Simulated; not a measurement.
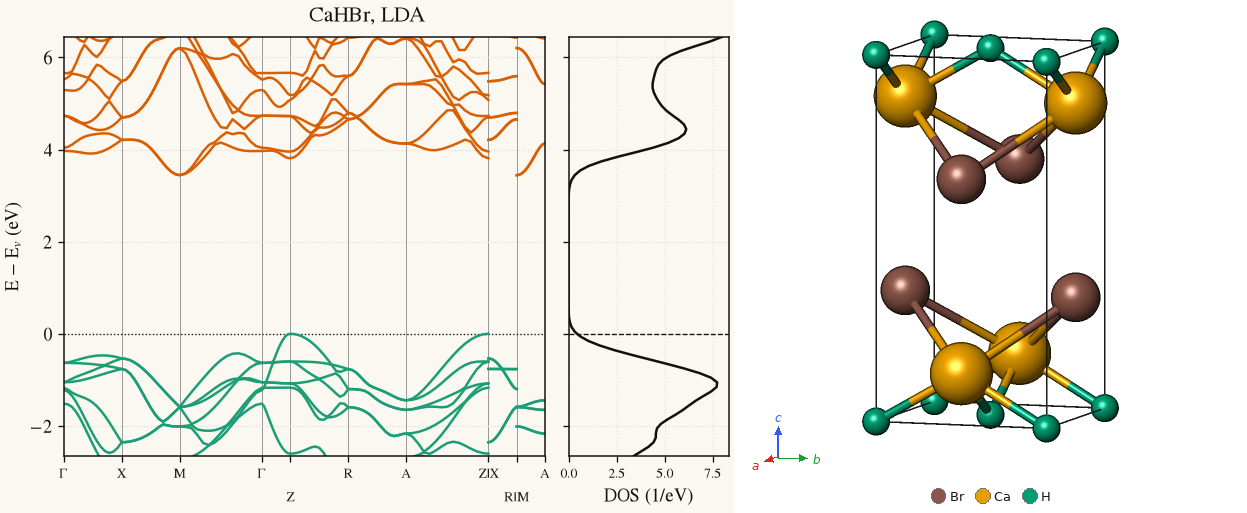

Band structure and density of states, beside the structure. Energies are counted from the top of the valence band. The DOS curve is built from the levels of the k mesh with Gaussians 0.55 eV wide, which also blur the band edges; ripples of that width can come from the mesh.

Input of the run:

```yaml
crystal:
  lattice:
    - [3.858, 0.0, 0.0]
    - [0.0, 3.858, 0.0]
    - [0.0, 0.0, 7.911]
  atoms:
    - { symbol: Br, position: [0.5, 0.0, 0.33] }
    - { symbol: Br, position: [0.0, 0.5, 0.67] }
    - { symbol: Ca, position: [0.5, 0.0, 0.86] }
    - { symbol: Ca, position: [0.0, 0.5, 0.14] }
    - { symbol: H, position: [0.5, 0.5, 0.0] }
    - { symbol: H, position: [0.0, 0.0, 0.0] }
hamiltonian:
  xc: lda
  pseudopotentials: { kind: paw }
kpoints:
  mp_grid: { grid: [7, 7, 4] }
  band_path:
    path:
      - [[0.0, 0.0, 0.0], [0.0, 0.5, 0.0], [0.5, 0.5, 0.0], [0.0, 0.0, 0.0], [0.0, 0.0, 0.5], [0.0, 0.5, 0.5], [0.5, 0.5, 0.5], [0.0, 0.0, 0.5]]
      - [[0.0, 0.5, 0.0], [0.0, 0.5, 0.5]]
      - [[0.5, 0.5, 0.0], [0.5, 0.5, 0.5]]
    npoints: 14
scf:
  occupations: { method: fermi_dirac, width: 0.05 }
  n_extra_bands: 15
output:
  forces: true
  stress: true
  eigenvalues: true
  fatbands: true
```

System: CaHBr, space group P4/nmm (No. 129), 6 atoms in the cell.

Method: LDA, built-in PAW, no spin polarisation, no spin-orbit coupling, 7×7×4 k mesh, 420 eV cutoff.

Question: Is there a gap? Give its size, its kind and where the band edges lie.

Answer: The bands leave a gap. The gap along this path is 3.44 eV and indirect, from the valence-band top at Z to the conduction-band bottom at M; the smallest direct gap is 3.81 eV, at Z.

Question: How much do the top valence band and the lowest conduction band disperse along the path?

Answer: The top valence band spans 1.6 eV and the lowest conduction band 1.3 eV.

Spin-orbit coupling is left out, which matters for Br. The PAW data sets were made with another functional. LDA, GGA and most meta-GGA functionals understate gaps.

Time and hardware: the LDA band structure behind this (6 atoms in its input) took 28 s of wall time on 2 threads of Intel Xeon at 2.5 GHz (Skylake/Cascade Lake), with a peak memory of 0.5 GiB. Command: `dft run input.yaml --threads 2 --pin off --max-ram 5632MiB --backend cpu --events-out ev --progress --plain --runs-dir out`. The host was shared with other jobs. The program was a development build.
